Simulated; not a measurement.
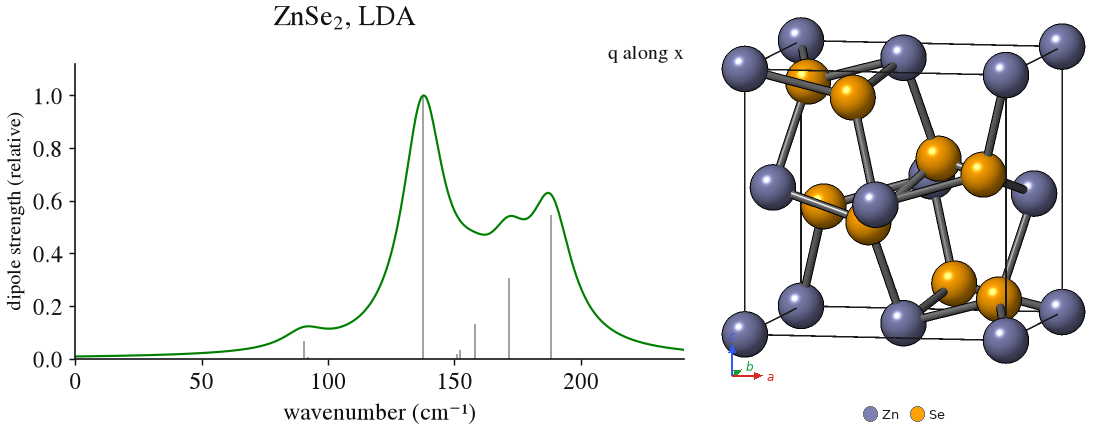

The plot gives the computed polar optical modes, transverse and longitudinal, approaching the zone centre along x for ZnSe₂, space group Pa-3 (No. 205). Lines are broadened by Lorentzians of 20 cm⁻¹ full width; the spectrum is scaled to its strongest line. The conventional cell is drawn beside the plot.

The given structure:
```
Zn Se
1.0
     6.17263    0.00000    0.00000
     0.00000    6.17263    0.00000
     0.00000    0.00000    6.17263
Zn Se
4 8
Cartesian
  3.0863 3.0863 0.0000
  3.0863 0.0000 3.0863
  0.0000 3.0863 3.0863
  0.0000 0.0000 0.0000
  0.6829 5.4897 2.4034
  5.4897 2.4034 0.6829
  2.4034 0.6829 5.4897
  3.7692 3.7692 3.7692
  5.4897 0.6829 3.7692
  0.6829 3.7692 5.4897
  3.7692 5.4897 0.6829
  2.4034 2.4034 2.4034
```

Method: optical phonons of an insulator on the approach to the zone centre along x, y and z with the field of polar modes, imaginary frequencies are negative; plane waves with PAW datasets. Level: LDA, no spin polarisation.

```json
{"setting": "wave cutoff", "value": "420 eV"}
{"setting": "k mesh", "value": "6×6×6"}
{"setting": "occupations", "value": "fixed"}
{"setting": "pressure", "value": "0 GPa"}
```

### Which of the stronger lines are transverse and which longitudinal?

The transverse (TO, twofold) lines lie at 90.5, 137.6, 152.2 and 171.6 and the longitudinal (LO) ones at 158.2 and 188.1 cm⁻¹, the same along x, y and z by the cubic symmetry.

Keep in mind: a crossing between the sampled k points may be missed; response not fully shown to be converged on the k mesh.

Run time: the LDA phonon run behind this took 30 min (wall time) on 4 threads of AMD EPYC (Zen 3), with a peak memory of 9 GiB. The command was `dft run input.yaml --threads 4 --pin off --max-ram 12288MiB --backend cpu --events-out ev --progress --plain --runs-dir out`. The host was shared, and the program was a development build.
